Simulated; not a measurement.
Consider TaRu.

The calculation's input:

```
crystal:
  lattice:
    - [3.22893902, 0.0, 0.0]
    - [0.0, 3.22893902, 0.0]
    - [0.0, 0.0, 3.22893902]
  atoms:
    - { symbol: Ta, position: [0.5, 0.5, 0.5] }
    - { symbol: Ru, position: [0.0, 0.0, 0.0] }
hamiltonian:
  xc: pbesol
  pseudopotentials: { kind: paw }
kpoints:
  mp_grid: { grid: [8, 8, 8] }
scf:
  occupations: { method: fermi_dirac, width: 0.05 }
output:
  forces: true
  stress: true
  eigenvalues: true
  write_density: true
  write_potential: true
  elf: true
  volumetric_format: npy
```

Command:

```sh
dft run input.yaml --threads 2 --pin off --max-ram 5632MiB --backend cpu --events-out ev --progress --plain --runs-dir out
```

Below, planes, directions and counts refer to the conventional cell (a = 3.23 Å, b = 3.23 Å, c = 3.23 Å, α = 90.00°, β = 90.00°, γ = 90.00°).

Space group Pm-3m; computed pressure about −19 GPa in this cell.

Level of theory: Kohn-Sham DFT of a periodic cell, PBEsol, built-in PAW.

> Predict the valence pseudo-density and electron localisation function between the atoms.

Ta–Ru (2.80 Å): ρ at the midpoint is about 0.33 e/Å³; the ELF is about 0.30 at the midpoint.

> Does the calculation make it a metal, or give it a gap?

It has no gap at the Fermi level in this calculation.

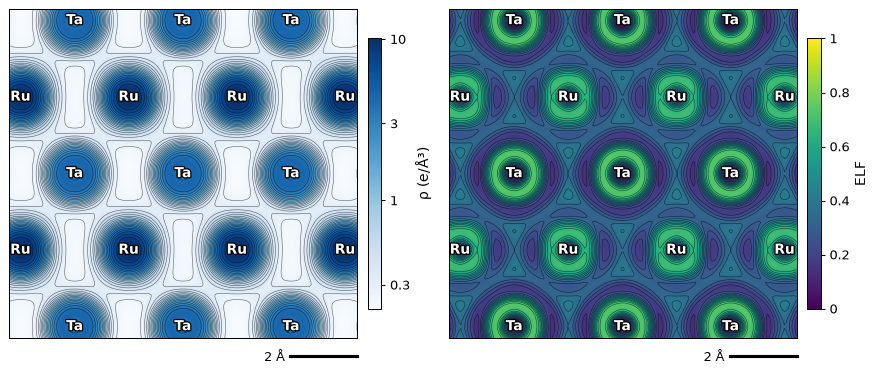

Computed valence pseudo-density and electron localisation function on the (011) plane of the conventional cell, in this order. 

Core electrons are frozen (PAW), and the valence fields are smoothed inside the atomic spheres.
